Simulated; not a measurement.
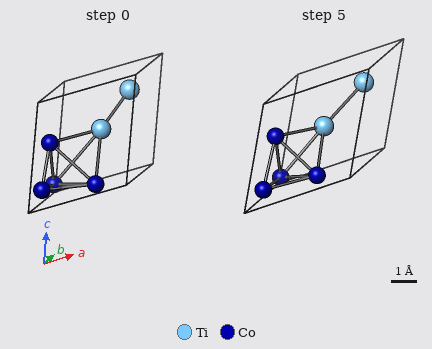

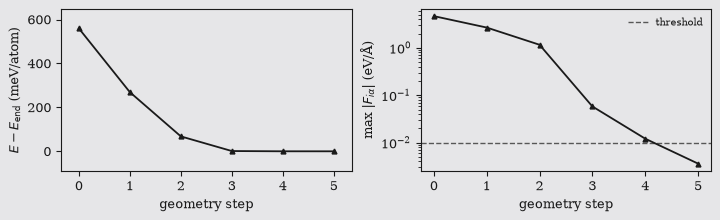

First and last geometry of a relaxation of crystalline TiCo$_{2}$ (set up in P1), with the history of the run. Style: ball-and-stick. Shown: the cell of the calculation, reduced to other axes, slightly off an axis. Lengths and directions refer to the drawn axes.

Case: all atoms moved at random, sigma 0.15 Å for each component, cell strained at random, sigma 0.06; relaxed back.

These are results of an electronic-structure code, DFT PBEsol, scalar-relativistic, plane waves, PAW, not measurements.

The input:
```yaml
crystal:
  lattice:
    - [0.1327603581, 3.4019168267, 3.4131679973]
    - [3.5998624158, -0.1076648102, 3.6535931655]
    - [3.0480180759, 3.0904976552, 0.4441795296]
  atoms:
    - { symbol: Ti, position: [0.5718268062, 0.5318805014, 0.4578064243] }
    - { symbol: Ti, position: [0.7663842109, 0.7888818844, 0.7467630238] }
    - { symbol: Co, position: [0.0760103757, 0.120588506, 0.1694953562] }
    - { symbol: Co, position: [0.6353277212, 0.0718517524, 0.1309747863] }
    - { symbol: Co, position: [0.0846659292, 0.1617112773, 0.6117363292] }
    - { symbol: Co, position: [0.1157849567, 0.5750860785, 0.1332240801] }
basis:
  ecutwfc: 420
kpoints:
  mp_grid: { grid: [10, 10, 10] }
hamiltonian:
  xc: pbesol
scf:
  occupations: { method: gaussian, width: 0.15 }
output:
  forces: true
  stress: true
  eigenvalues: true
relax:
  adjacent_minimum: "off"
  f_tol: 0.01
  max_steps: 80
  cell: { stress_tol: 0.1 }
```

Launched with:
```bash
dft run input.yaml --threads 2 --pin off --max-ram 5120MiB --backend cpu --events-out ev --progress --plain --runs-dir out
```

**Did the run converge, and what did it change?**

The run was cut off at its time limit before it had confirmed the relaxation, so the last structure need not be the relaxed one. The energy falls by 560 meV per atom in 5 geometry steps. Largest force component: 4.7 eV/Å at the start, 0.0036 eV/Å at the end. The pressure goes from 23.18 to 0.04 GPa. The largest move relative to the cell is that of Ti1, 0.36 Å roughly along [−2 2 −1]. By element the largest moves are Ti 0.36 Å, Co 0.25 Å. The drawn cell changes as follows: a 4.173 → 4.581 Å (+9.8 %), b 4.363 → 4.598 Å (+5.4 %), c 4.564 → 4.612 Å (+1.0 %), α 70.1° → 60.6°, β 68.7° → 60.7°, γ 68.7° → 60.8°; the volume changes by −0.3 %. Near-neighbour distances that change, for instance: Ti1–Co5 3.294 → 2.665 Å, Ti1–Co6 2.188 → 2.766 Å, Ti2–Co4 3.331 → 2.781 Å, Co3–Co6 2.792 → 2.326 Å. New bonds form, among them: Co3–Co6 (2.79 → 2.33 Å). The space group stays P1 (No. 1).

```tsv
step	E − E(0), meV/atom	largest force component, eV/Å	pressure, GPa	volume, Å³/atom
0	0.00	4.6776	23.18	11.672
1	-290.22	2.6852	8.45	11.895
2	-491.62	1.1630	5.64	11.595
3	-558.34	0.0581	-1.87	11.722
4	-559.51	0.0121	0.38	11.620
5	-559.58	0.0036	0.04	11.634
```

Limits of the set-up: an element that often carries a moment was run without spin polarisation.

The PBEsol cell relaxation behind this (6 atoms in its input) was stopped at its time limit after 17 min of wall time on 2 threads of Arm Neoverse V1, with a peak memory of 1.5 GiB. The host was shared, and the program was a development build.
